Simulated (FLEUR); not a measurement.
## A series of single points on Cu

System: Cu (Fm-3m, 1 atom in the cell).
Method: Kohn-Sham DFT of a periodic cell, Wigner, all-electron, no spin polarisation (FLEUR MaX-R8.1 (later development tree)).

The 5 runs differ only in the geometry, by an even scaling of the cell at fixed fractional positions. The structure derives from an entry of the Crystallography Open Database.

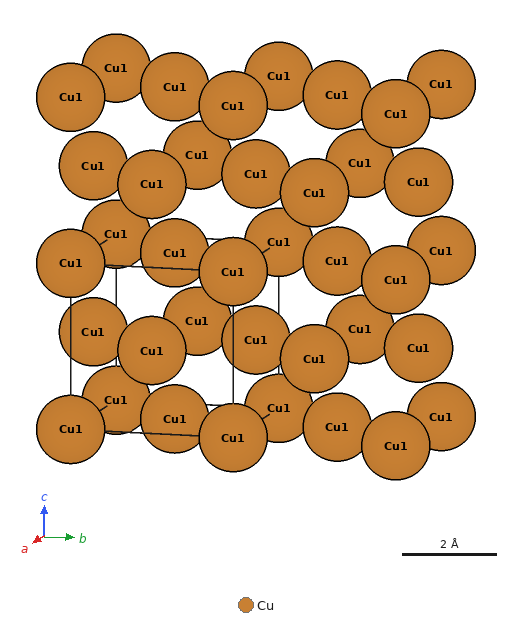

Figure 1. The structure of run 3 (spheres-only view of the cell 4 times as large as that of the calculation, set on its symmetry axes, repeated 1 × 2 × 2, seen slightly off an axis; atoms are numbered from 1 in the order of the input).

**Input of run 3**
```
<?xml version="1.0" encoding="UTF-8" standalone="no"?>
<fleurInput fleurInputVersion="0.39">
   <comment>
      Cu                                                                                                  
   </comment>
   <calculationSetup>
      <cutoffs Kmax="3.93" Gmax="12.2" GmaxXC="12.2" numbands="0"/>
      <scfLoop itmax="60" minDistance="0.00001" maxIterBroyd="15" imix="Anderson" alpha="0.05" precondParam="0.0" spinf="2.0" sdNocoIR="T"/>
      <coreElectrons ctail="T" frcor="F" kcrel="0" coretail_lmax="0"/>
      <xcFunctional name="wign" relativisticCorrections="F"/>
      <magnetism jspins="1"/>
      <soc l_soc="F" theta="0.0" phi="0.0" spav="F"/>
      <expertModes spex="0" secvar="F"/>
      <geometryOptimization l_f="F" forcealpha="1.0" forcemix="BFGS" epsdisp="0.00001" epsforce="0.00001"/>
      <ldaU l_linMix="F" mixParam="0.05" spinf="1.0"/>
   </calculationSetup>
   <cell>
      <bzIntegration valenceElectrons="19.0" mode="hist" fermiSmearingEnergy="0.00183747">
         <kPointListSelection listName="default-1"/>
         <!-- k-points included here -->
         <xi:include xmlns:xi="http://www.w3.org/2001/XInclude" href="kpts.xml"> </xi:include>
      </bzIntegration>
      <!-- symmetry operations included here -->
      <xi:include xmlns:xi="http://www.w3.org/2001/XInclude" href="sym.xml"> </xi:include>
      <bulkLattice scale="1.0000000000">
         <bravaisMatrix>
            <row-1>    0.0000000000000000     3.4156799702145002     3.4156799702145002</row-1>
            <row-2>    3.4156799702145002     0.0000000000000000     3.4156799702145002</row-2>
            <row-3>    3.4156799702145002     3.4156799702145002     0.0000000000000000</row-3>
         </bravaisMatrix>
      </bulkLattice>
   </cell>
   <atomSpecies>
      <species name="Copper (Cu)" element="Cu" atomicNumber="29">
         <mtSphere radius="2.19" gridPoints="741" logIncrement="0.017"/>
         <atomicCutoffs lmax="9" lnonsphr="7"/>
         <electronConfig flipSpins="F">
            <coreConfig>(1s1/2) (2s1/2) (2p1/2) (2p3/2)</coreConfig>
            <valenceConfig>(3s1/2) (3p1/2) (3p3/2) (4s1/2) (3d3/2) (3d5/2)</valenceConfig>
            <stateOccupation state="(4s1/2)" spinUp="0.500000" spinDown="0.500000"/>
         </electronConfig>
         <energyParameters s="4" p="4" d="3" f="4"/>
         <lo type="SCLO" l="0" n="3" eDeriv="0"/>
         <lo type="SCLO" l="1" n="3" eDeriv="0"/>
         <lo type="SCLO" l="1" n="3" eDeriv="1"/>
         <lo type="SCLO" l="2" n="3" eDeriv="2"/>
         <lo type="SCLO" l="3" n="4" eDeriv="2"/>
      </species>
   </atomSpecies>
   <atomGroups>
      <atomGroup species="Copper (Cu)">
         <relPos label="                   1">.0000000000 .0000000000 .0000000000</relPos>
         <force calculate="T" relaxXYZ="TTT"/>
      </atomGroup>
   </atomGroups>
   <output dos="F" band="F" slice="F">
      <checks vchk="F" cdinf="F"/>
      <bandDOS minEnergy="-.5*Htr" maxEnergy="0.5*Htr" sigma="0.015" storeEVData="T"/>
      <vacuumDOS vacdos="F" integ="F" star="F" nstars="0" locx1="0.0" locy1="0.0" locx2="0.0" locy2="0.0" nstm="0" tworkf="0.0"/>
      <unfoldingBand unfoldBand="F" supercellX="1" supercellY="1" supercellZ="1"/>
      <plotting iplot="0" polar="F">
         <plot TwoD="T" vec1="  1.0  0.0  0.0" vec2="  0.0  1.0  0.0" vec3="  0.0  0.0  1.0" zero="  0.0  0.0  0.0" file="plot"/>
      </plotting>
      <chargeDensitySlicing numkpt="0" minEigenval="0.0" maxEigenval="0.0" nnne="0" pallst="F"/>
      <specialOutput eonly="F"/>
      <moessbauerParams electricFieldGradient="T" isomerShift="T" coreHyperfine="T" valenceHyperfine="T"/>
      <magneticCircularDichroism mcd="F" energyLo="-10.0" energyUp="0.0"/>
   </output>
  <!-- We include the file relax.xml here to enable relaxations (see documentation) -->
  <xi:include xmlns:xi="http://www.w3.org/2001/XInclude" href="relax.xml"> <xi:fallback/> </xi:include>
</fleurInput>
```

Command:
```bash
inpgen -f crystal.txt -profile fastHighL; fleur_MPI
```

Lattice vectors (Å) and fractional positions of run 3:
```
   0.000000    1.807500    1.807500
   1.807500    0.000000    1.807500
   1.807500    1.807500    0.000000
Cu  0.000000  0.000000  0.000000
```

Run 4 has the same physical settings and fractional positions; its lattice vectors (Å) are:
```
   0.000000    1.831286    1.831286
   1.831286    0.000000    1.831286
   1.831286    1.831286    0.000000
```

**Results, with one run withheld**

| run | volume per atom (Å³) | free energy per atom, from the lowest run given (meV) |
| --- | --- | --- |
| 1 | 11.102 | 0.00 |
| 2 | 11.338 | 0.62 |
| 3 | 11.810 | 16.89 |
| 4 | 12.283 | ? |
| 5 | 12.519 | 70.06 |

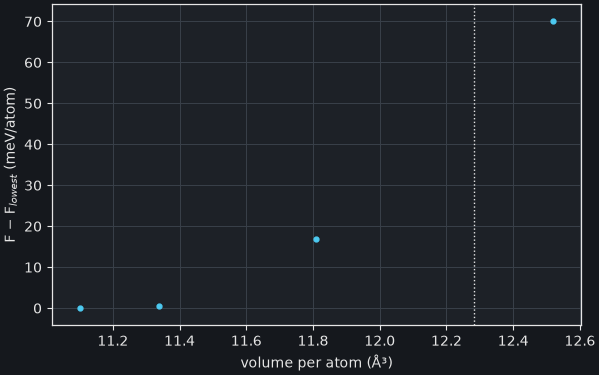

Figure 2. Free energy per atom of the runs given; the dotted line marks run 4.

What should run 4 give?

A quadratic polynomial in V^(−2/3) (the Birch–Murnaghan form), fitted to the 4 runs given, misses them by at most 0.15 meV per atom. With x = V^(−2/3) − 0.19435 Å⁻², it reads F = 10.275 − 3773.6 x + 3.3415e+05 x² (meV per atom). At run 4 it gives 48.97 meV per atom, and the run itself gives 49.33. The fit has its minimum at 11.181 Å³ per atom, where V d²F/dV² gives 170 GPa: the bulk modulus at this level, since symmetry fixes the shape and the positions.

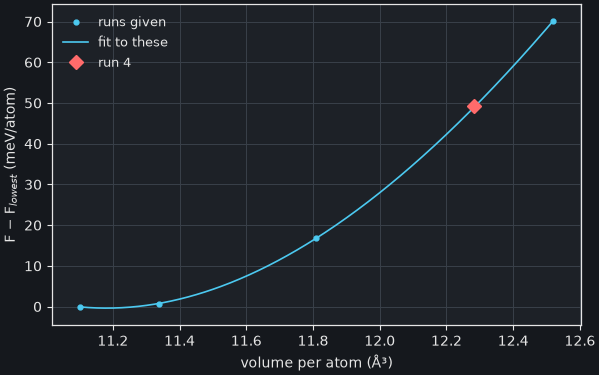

Figure 3. The fit and the withheld run.

**Output (run 4)**
```
Welcome to FLEUR        (www.flapw.de)
      MaX-Release 8.1          (www.max-centre.eu)

 ========== k-point set info ==========
 Selected k-point list: default-1
 k-point list type: mesh
 13 x 13 x 13
 Number of k points: 84

 ------------Calculation Setup---------------------------
 Number of MPI-tasks      :            1
 Number of PE/node        :            1
 Number of OMP-threads    :            1
 Most efficient MPI parallelization for:
           1           2           3           4           6           7          12          14          21          28          42          84
 Additional eigenvalue parallelization possible
 Number of basis functions:          127
 Approximate size of matrices (H+S) per k-point:         0.000 GB
 --------------------------------------------------------

 Iteration:     1   Distance:      37.87996256 me/bohr^3

 Iteration:     2   Distance:      27.47959360 me/bohr^3

 Iteration:     3   Distance:       7.71279728 me/bohr^3

 Iteration:     4   Distance:       7.50939397 me/bohr^3

 Iteration:     5   Distance:       1.25811135 me/bohr^3

 Iteration:     6   Distance:       3.36845939 me/bohr^3

 Iteration:     7   Distance:       0.58078235 me/bohr^3

 Iteration:     8   Distance:       0.34122252 me/bohr^3

 Iteration:     9   Distance:       0.02752896 me/bohr^3

 Iteration:    10   Distance:       0.00077865 me/bohr^3

 Iteration:    11   Distance:       0.00017289 me/bohr^3

 Iteration:    12   Distance:       0.00006727 me/bohr^3

 Iteration:    13   Distance:       0.00003399 me/bohr^3

 Iteration:    14   Distance:       0.00000017 me/bohr^3

 ********************************************************************
 Run finished successfully
 Stop message:
   all done
 ********************************************************************
```

Cost: 5 timed runs behind this (Wigner equation of state) took 5.7 to 7.1 s of wall time each (median 5.9 s), on one thread of Arm Neoverse V1. The hosts were shared with other jobs, which can slow a run.
